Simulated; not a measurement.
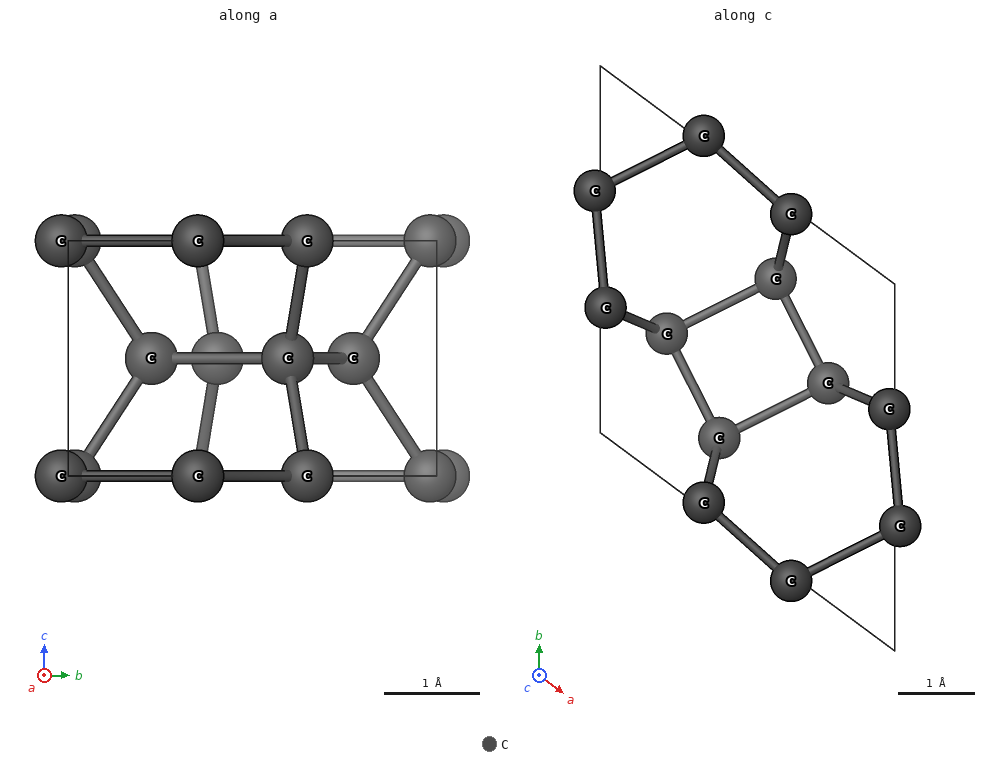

An orthographic ball-and-stick view of the structure, along the a axis and along the c axis. The simulation cell is outlined; an atom on or near a face, edge or corner is repeated at each equivalent position.

Input deck:
```yaml
crystal:
  lattice:
    - [2.1821454906, -4.3337146136, 0.0]
    - [2.1821454906, 4.3337146136, 0.0]
    - [0.0, 0.0, 2.4856616114]
  atoms:
    - { symbol: C, position: [0.6482879639, 0.9815881366, 0.0] }
    - { symbol: C, position: [0.3517120361, 0.0184118634, 0.0] }
    - { symbol: C, position: [0.0184118634, 0.3517120361, 0.0] }
    - { symbol: C, position: [0.9815881366, 0.6482879639, 0.0] }
    - { symbol: C, position: [0.4045540954, 0.2260768148, 0.5] }
    - { symbol: C, position: [0.5954459046, 0.7739231852, 0.5] }
    - { symbol: C, position: [0.7739231852, 0.5954459046, 0.5] }
    - { symbol: C, position: [0.2260768148, 0.4045540954, 0.5] }
basis:
  ecutwfc: 420
kpoints:
  mp_grid: { grid: [6, 6, 10] }
hamiltonian:
  xc: lda
scf:
  occupations: { method: gaussian, width: 0.05 }
output:
  forces: true
  stress: true
  eigenvalues: true
```
Run as:
```sh
dft run input.yaml --threads 2 --pin off --max-ram 5120MiB --backend cpu --events-out ev --progress --plain --runs-dir out
```

Run with DFT LDA, scalar-relativistic, plane waves, PAW and these settings: a basis cut at 420 eV, a 6×6×10 k-point grid, Gaussian smearing of 0.05 eV, no spin polarisation.

Q: What does the calculation say: metal or gapped?

A: An insulator at this level, with a gap of 3.28 eV on the k-mesh (the true edges may lie between mesh points, so the gap can be somewhat smaller).

Q: What is the pressure at this volume?

A: The computed pressure is -14.5 GPa (stretched: it would shrink). The stress isn't hydrostatic: its largest component is 39.6 GPa in size.

Its origin is a structure listed in the Materials Project. The cell was then strained or its atoms displaced on purpose. An electronic-structure calculation with the program was run on it.

At this level of theory the cell isn't at rest (stretched, at -14 GPa), so its distances can differ from those at equilibrium, the more so the softer the solid.

Run time: the LDA single point behind this (8 atoms in its input) took 7.3 s of wall time on 2 threads of Intel Xeon at 2.5 GHz (Skylake/Cascade Lake), with a peak memory of 0.36 GiB. The host was shared with other jobs. The program was a development build.
